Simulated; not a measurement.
Here is a crystal structure:

```yaml
crystal:
  lattice:
    - [2.70817, 0.00000, 0.00000]
    - [0.00000, 2.70817, 0.00000]
    - [0.00000, 0.00000, 3.54269]
  atoms:
    - { symbol: Rh, position: [0.00000, 0.00000, 0.00000] }
    - { symbol: Rh, position: [0.50000, 0.50000, 0.50000] }
```

Q: Before looking at a picture, describe the arrangement of atoms.

A: The element is rhodium. The structure has I4/mmm (No. 139) symmetry and a body-centred tetragonal lattice. The cell holds two atoms. Each Rh has twelve Rh in a cuboctahedral arrangement at 2.61 to 2.71 Å. The bonds build a three-dimensional framework.

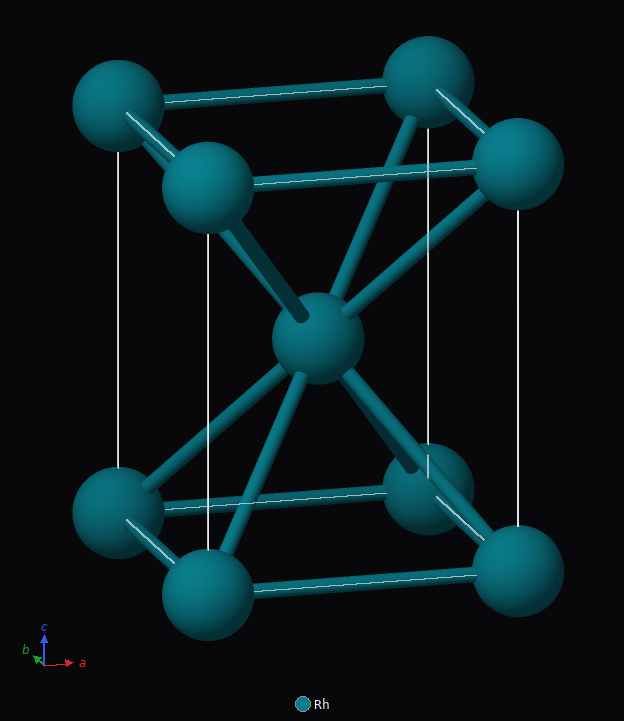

Ball-and-stick drawing of the structure, looking slightly off an axis. The frame is the conventional unit cell; atoms at its boundary are shown with their periodic copies. Colours: rhodium blue.

Its origin is a structure as deposited in the Crystallography Open Database. The cell was then strained or its atoms displaced on purpose. A calculation with the program used it as input.

At this level of theory the cell isn't at rest (compressed, at 26 GPa), so its distances can differ from those at equilibrium, the more so the softer the solid.

Cost: the PBE single point behind this needed 14 s of wall time on one thread of Arm Neoverse V1, with a peak memory of 0.49 GiB. Command: `dft run input.yaml --threads 1 --pin off --max-ram 2560MiB --backend cpu --events-out ev --progress --plain --runs-dir out`. The host was shared, and the program was a development build.
